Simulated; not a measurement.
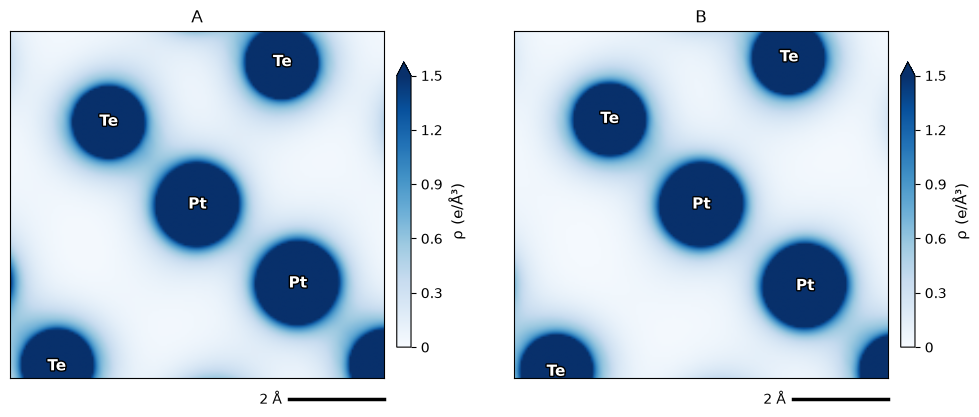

TePt. The valence electron density of two cells that differ in size, on the (101̄) plane of each (indices in the axes of the calculation cell), at one length scale and on one colour scale; one has 21.7 and the other 24.0 Å³ an atom.

Computed with an electronic-structure code, Kohn-Sham DFT of a periodic cell, PBEsol, built-in PAW.

Core electrons are frozen (PAW), and the valence fields are smoothed inside the atomic spheres.

The larger cell:

```cif
data_structure
_symmetry_space_group_name_H-M 'P 1'
_symmetry_Int_Tables_number 1
_cell_length_a 4.0409
_cell_length_b 7.1812
_cell_length_c 4.0409
_cell_angle_alpha 106.341
_cell_angle_beta 60.000
_cell_angle_gamma 106.341
_cell_volume 96.04
loop_
_atom_site_label
_atom_site_type_symbol
_atom_site_fract_x
_atom_site_fract_y
_atom_site_fract_z
_atom_site_occupancy
Pt1 Pt 0.12967 0.38900 0.12967 1
Pt2 Pt 0.87033 0.61100 0.87033 1
Te1 Te 0.40200 0.20600 0.40200 1
Te2 Te 0.59800 0.79400 0.59800 1
```

The smaller cell: a = 3.910 Å, b = 6.948 Å, c = 3.910 Å, α = 106.34°, β = 60.00°, γ = 106.34°.

### Which panel shows the smaller cell, and what does the compression change?

Panel A is the smaller cell, by 9 % in volume. From the larger cell to the smaller, Te–Pt goes from 2.64 to 2.56 Å, and the density at its midpoint from 0.51 to 0.59 e/Å³; the pressure goes from −7 to 6 GPa.

Run times: of two timed runs behind this (PBEsol single point; inputs of 4 atoms), the shorter took 9.7 s of wall time and the longer 10 s, on one thread of Intel Xeon at 2.3 GHz. Launch command: `dft run input.yaml --threads 1 --pin off --max-ram 3584MiB --backend cpu --events-out ev --progress --plain --runs-dir out`. The hosts were shared, and the program was a development build.
